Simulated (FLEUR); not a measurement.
## A series of single points on AgAu

System: AgAu (2 atoms in the cell).
Method: Kohn-Sham DFT of a periodic cell, LDA, all-electron, no spin polarisation (FLEUR MaX-R8.1 (later development tree)).

The 5 runs differ only in the geometry, by an even scaling of the cell at fixed fractional positions. The structure derives from a Materials Project entry.

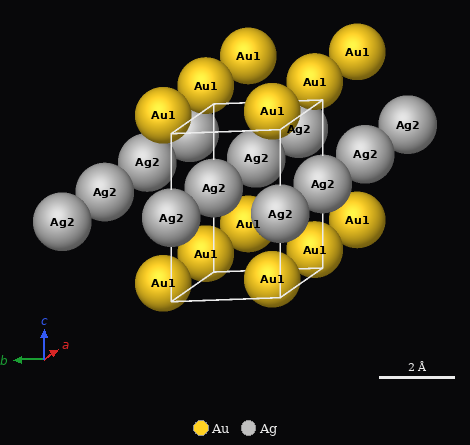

Figure 1. The structure of run 3 (spheres-only view of the cell of the calculation, repeated 3 × 2 × 1, seen at an oblique angle; atoms are numbered from 1 in the order of the input). An atom can appear more than once, as a periodic image.

**Input of run 3**
```
<?xml version="1.0" encoding="UTF-8" standalone="no"?>
<fleurInput fleurInputVersion="0.39">
   <comment>
      AgAu                                                                                                
   </comment>
   <calculationSetup>
      <cutoffs Kmax="4.34" Gmax="13.4" GmaxXC="13.4" numbands="0"/>
      <scfLoop itmax="60" minDistance="0.00001" maxIterBroyd="15" imix="Anderson" alpha="0.05" precondParam="0.0" spinf="2.0" sdNocoIR="T"/>
      <coreElectrons ctail="T" frcor="F" kcrel="0" coretail_lmax="0"/>
      <xcFunctional name="vwn" relativisticCorrections="F"/>
      <magnetism jspins="1"/>
      <soc l_soc="F" theta="0.0" phi="0.0" spav="F"/>
      <expertModes spex="0" secvar="F"/>
      <geometryOptimization l_f="F" forcealpha="1.0" forcemix="BFGS" epsdisp="0.00001" epsforce="0.00001"/>
      <ldaU l_linMix="F" mixParam="0.05" spinf="1.0"/>
   </calculationSetup>
   <cell>
      <bzIntegration valenceElectrons="38.0" mode="hist" fermiSmearingEnergy="0.00183747">
         <kPointListSelection listName="default-1"/>
         <!-- k-points included here -->
         <xi:include xmlns:xi="http://www.w3.org/2001/XInclude" href="kpts.xml"> </xi:include>
      </bzIntegration>
      <!-- symmetry operations included here -->
      <xi:include xmlns:xi="http://www.w3.org/2001/XInclude" href="sym.xml"> </xi:include>
      <bulkLattice scale="1.0000000000">
         <bravaisMatrix>
            <row-1>    5.5466609951916457     0.0000000000000000     0.0000000000000000</row-1>
            <row-2>   -2.7733304976903090     4.8035493280742960     0.0000000000000000</row-2>
            <row-3>    0.0000000000000000     0.0000000000000000     8.8758641777506675</row-3>
         </bravaisMatrix>
      </bulkLattice>
   </cell>
   <atomSpecies>
      <species name="Gold (Au)" element="Au" atomicNumber="79">
         <mtSphere radius="2.26" gridPoints="771" logIncrement="0.017"/>
         <atomicCutoffs lmax="9" lnonsphr="9"/>
         <electronConfig flipSpins="F">
            <coreConfig>(1s1/2) (2s1/2) (2p1/2) (2p3/2) (3s1/2) (3p1/2) (3p3/2) (4s1/2) (3d3/2) (3d5/2) (4p1/2) (4p3/2) (4d3/2) (4d5/2) (4f5/2) (4f7/2)</coreConfig>
            <valenceConfig>(5s1/2) (5p1/2) (5p3/2) (6s1/2) (5d3/2) (5d5/2)</valenceConfig>
            <stateOccupation state="(6s1/2)" spinUp="0.500000" spinDown="0.500000"/>
         </electronConfig>
         <energyParameters s="6" p="6" d="5" f="5"/>
         <lo type="SCLO" l="0" n="5" eDeriv="0"/>
         <lo type="SCLO" l="1" n="5" eDeriv="0"/>
         <lo type="SCLO" l="1" n="5" eDeriv="1"/>
         <lo type="SCLO" l="2" n="5" eDeriv="2"/>
         <lo type="SCLO" l="3" n="5" eDeriv="2"/>
      </species>
      <species name="Silver (Ag)" element="Ag" atomicNumber="47">
         <mtSphere radius="2.49" gridPoints="849" logIncrement="0.015"/>
         <atomicCutoffs lmax="10" lnonsphr="10"/>
         <electronConfig flipSpins="F">
            <coreConfig>(1s1/2) (2s1/2) (2p1/2) (2p3/2) (3s1/2) (3p1/2) (3p3/2) (3d3/2) (3d5/2)</coreConfig>
            <valenceConfig>(4s1/2) (4p1/2) (4p3/2) (5s1/2) (4d3/2) (4d5/2)</valenceConfig>
            <stateOccupation state="(5s1/2)" spinUp="0.500000" spinDown="0.500000"/>
         </electronConfig>
         <energyParameters s="5" p="5" d="4" f="4"/>
         <lo type="SCLO" l="0" n="4" eDeriv="0"/>
         <lo type="SCLO" l="1" n="4" eDeriv="0"/>
         <lo type="SCLO" l="1" n="4" eDeriv="1"/>
         <lo type="SCLO" l="2" n="4" eDeriv="2"/>
         <lo type="SCLO" l="3" n="4" eDeriv="2"/>
      </species>
   </atomSpecies>
   <atomGroups>
      <atomGroup species="Gold (Au)">
         <relPos label="                   1">-1.000/3.000 1.000/3.000 .0000000000</relPos>
         <force calculate="T" relaxXYZ="TTT"/>
      </atomGroup>
      <atomGroup species="Silver (Ag)">
         <relPos label="                   2">.0000000000 .0000000000 1.000/2.000</relPos>
         <force calculate="T" relaxXYZ="TTT"/>
      </atomGroup>
   </atomGroups>
   <output dos="F" band="F" slice="F">
      <checks vchk="F" cdinf="F"/>
      <bandDOS minEnergy="-.5*Htr" maxEnergy="0.5*Htr" sigma="0.015" storeEVData="T"/>
      <vacuumDOS vacdos="F" integ="F" star="F" nstars="0" locx1="0.0" locy1="0.0" locx2="0.0" locy2="0.0" nstm="0" tworkf="0.0"/>
      <unfoldingBand unfoldBand="F" supercellX="1" supercellY="1" supercellZ="1"/>
      <plotting iplot="0" polar="F">
         <plot TwoD="T" vec1="  1.0  0.0  0.0" vec2="  0.0  1.0  0.0" vec3="  0.0  0.0  1.0" zero="  0.0  0.0  0.0" file="plot"/>
      </plotting>
      <chargeDensitySlicing numkpt="0" minEigenval="0.0" maxEigenval="0.0" nnne="0" pallst="F"/>
      <specialOutput eonly="F"/>
      <moessbauerParams electricFieldGradient="T" isomerShift="T" coreHyperfine="T" valenceHyperfine="T"/>
      <magneticCircularDichroism mcd="F" energyLo="-10.0" energyUp="0.0"/>
   </output>
  <!-- We include the file relax.xml here to enable relaxations (see documentation) -->
  <xi:include xmlns:xi="http://www.w3.org/2001/XInclude" href="relax.xml"> <xi:fallback/> </xi:include>
</fleurInput>
```

Command:
```bash
inpgen -f crystal.txt -profile fastHighL; fleur_MPI
```

Lattice vectors (Å) and fractional positions of run 3:
```
   2.935167    0.000000    0.000000
  -1.467583    2.541929    0.000000
   0.000000    0.000000    4.696905
Au  0.666667  0.333333  0.000000
Ag  0.000000  0.000000  0.500000
```

Run 4 has the same physical settings and fractional positions; its lattice vectors (Å) are:
```
   2.973792    0.000000    0.000000
  -1.486896    2.575379    0.000000
   0.000000    0.000000    4.758714
```

**Results, with one run withheld**

| run | volume per atom (Å³) | free energy per atom, from the lowest run given (meV) |
| --- | --- | --- |
| 1 | 16.470 | 0.00 |
| 2 | 16.821 | 6.65 |
| 3 | 17.522 | 37.65 |
| 4 | 18.223 | ? |
| 5 | 18.573 | 117.47 |

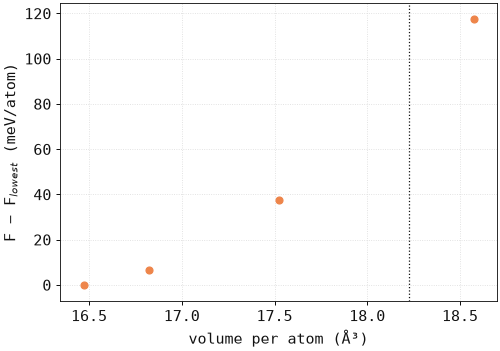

Figure 2. Free energy per atom of the runs given; the dotted line marks run 4.

What should run 4 give?

A quadratic polynomial in V^(−2/3) (the Birch–Murnaghan form), fitted to the 4 runs given, misses them by at most 0.20 meV per atom. With x = V^(−2/3) − 0.14941 Å⁻², it reads F = 26.354 − 8688.5 x + 6.8423e+05 x² (meV per atom). At run 4 it gives 86.96 meV per atom, and the run itself gives 87.24. The fit has no minimum inside this range.

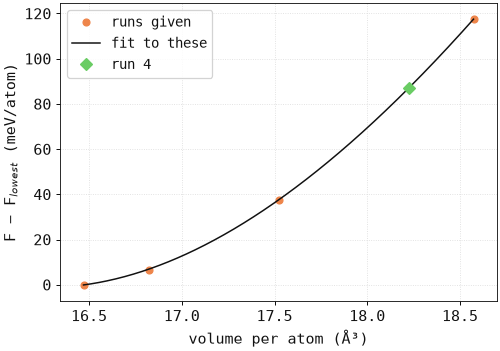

Figure 3. The fit and the withheld run.

**Output (run 4)**
```
Welcome to FLEUR        (www.flapw.de)
      MaX-Release 8.1          (www.max-centre.eu)

 ========== k-point set info ==========
 Selected k-point list: default-1
 k-point list type: mesh
 10 x 10 x 6
 Number of k points: 56

 ------------Calculation Setup---------------------------
 Number of MPI-tasks      :            1
 Number of PE/node        :            1
 Number of OMP-threads    :            1
 Most efficient MPI parallelization for:
           1           2           4           7           8          14          28          56
 Additional eigenvalue parallelization possible
 Number of basis functions:          418
 Approximate size of matrices (H+S) per k-point:         0.005 GB
 --------------------------------------------------------

 Iteration:     1   Distance:      14.10002473 me/bohr^3

 Iteration:     2   Distance:      12.37037910 me/bohr^3

 Iteration:     3   Distance:       5.43076776 me/bohr^3

 Iteration:     4   Distance:       2.16954579 me/bohr^3

 Iteration:     5   Distance:       1.64357229 me/bohr^3

 Iteration:     6   Distance:       0.81923721 me/bohr^3

 Iteration:     7   Distance:       0.44675222 me/bohr^3

 Iteration:     8   Distance:       0.17923464 me/bohr^3

 Iteration:     9   Distance:       0.03093575 me/bohr^3

 Iteration:    10   Distance:       0.02517868 me/bohr^3

 Iteration:    11   Distance:       0.00321299 me/bohr^3

 Iteration:    12   Distance:       0.00262334 me/bohr^3

 Iteration:    13   Distance:       0.00068635 me/bohr^3

 Iteration:    14   Distance:       0.00013048 me/bohr^3

 Iteration:    15   Distance:       0.00011914 me/bohr^3

 Iteration:    16   Distance:       0.00010391 me/bohr^3

 Iteration:    17   Distance:       0.00004335 me/bohr^3

 Iteration:    18   Distance:       0.00001850 me/bohr^3

 Iteration:    19   Distance:       0.00000807 me/bohr^3

 ********************************************************************
 Run finished successfully
 Stop message:
   all done
 ********************************************************************
```

Notes: Spin–orbit coupling is left out, which matters for Au.

Run times: 5 timed runs behind this (LDA equation of state; inputs of 2 atoms) took 93 s to 2 min of wall time each (median 1.8 min), on one thread of Arm Neoverse V2. The hosts were shared with other jobs, which can slow a run.
